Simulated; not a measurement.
System: La₂O₃, space group P-62m, 5 atoms in the cell, La2O3 type.

Space group P-62m (No. 189). a = 5.455 Å, b = 5.455 Å, c = 3.177 Å, α = 90.00°, β = 90.00°, γ = 120.00°
```
atom  site  symmetry       x       y       z
  La    2d      -6..  0.3333  0.6667  0.5000
   O    3f       m2m  0.3624  0.3624  0.0000
```

Level of theory: DFT PBE0 form with exact-exchange fraction from the inverse dielectric constant, scalar-relativistic, plane waves, PAW, no spin polarisation, 4×4×4 k mesh, Gaussian smearing of 0.05 eV.

How will the La f shell be filled?

Counting eigenvalues over 0.6 as filled, La has 0 filled f states (f⁰); the eigenvalues sum to 0.3. The small eigenvalues come from mixing with neighbours' orbitals.

The cell is at 21 GPa in this functional.

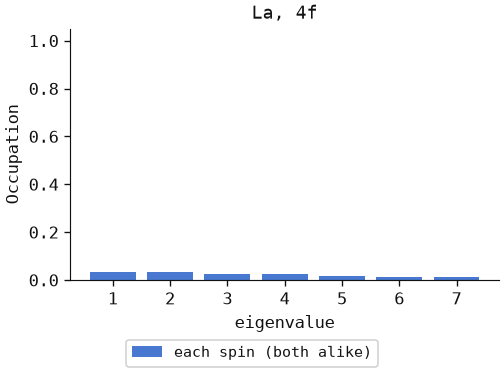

Eigenvalues of the local occupation matrix of the f shell (Löwdin-orthogonalised atomic projectors).

Cost: the run behind this (5 atoms in its input) took 59 s (wall time) on 8 threads of Arm Neoverse V1, with a peak memory of 1.4 GiB. The host was shared with other jobs. The program was a development build.
